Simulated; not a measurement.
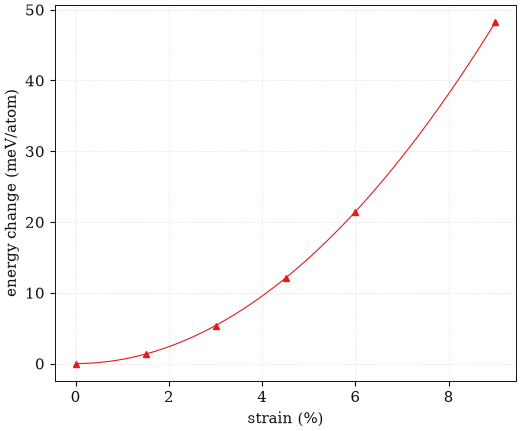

The figure shows the energy change against strain.

Computed with an electronic-structure code: energy, stress and cell of a relaxed crystal along a series of strains, atoms and what the cell freedom names relaxed within the symmetry; stress is positive in compression; plane waves with PAW datasets, Γ-centred k mesh; energies extrapolated to zero smearing. Level: PBEsol, no spin polarisation.

### For which of these solids was it computed?
A. ScB₂, P6/mmm (No. 191), 9.8 Å³/atom, strain kind shear ca
B. MgRh, Pm-3m (No. 221), 14.6 Å³/atom, strain kind uniaxial c
C. SrTl, Pm-3m (No. 221), 32.5 Å³/atom, strain kind isotropic

A, ScB₂: energy change from 0.00 meV/atom to 48.22 meV/atom. The others give: MgRh, energy change from 0.00 meV/atom to 12.31 meV/atom; SrTl, energy change from 0.00 meV/atom to 27.03 meV/atom.

For ScB₂, limits of the calculation: given cell holds a small stress on this mesh.

Time and hardware: 20 timed runs behind this (inputs of 2 to 3 atoms) took 4.6 to 91 s of wall time each (median 42 s), on one thread of Arm Neoverse V1. The hosts were shared with other jobs. The program was a development build.
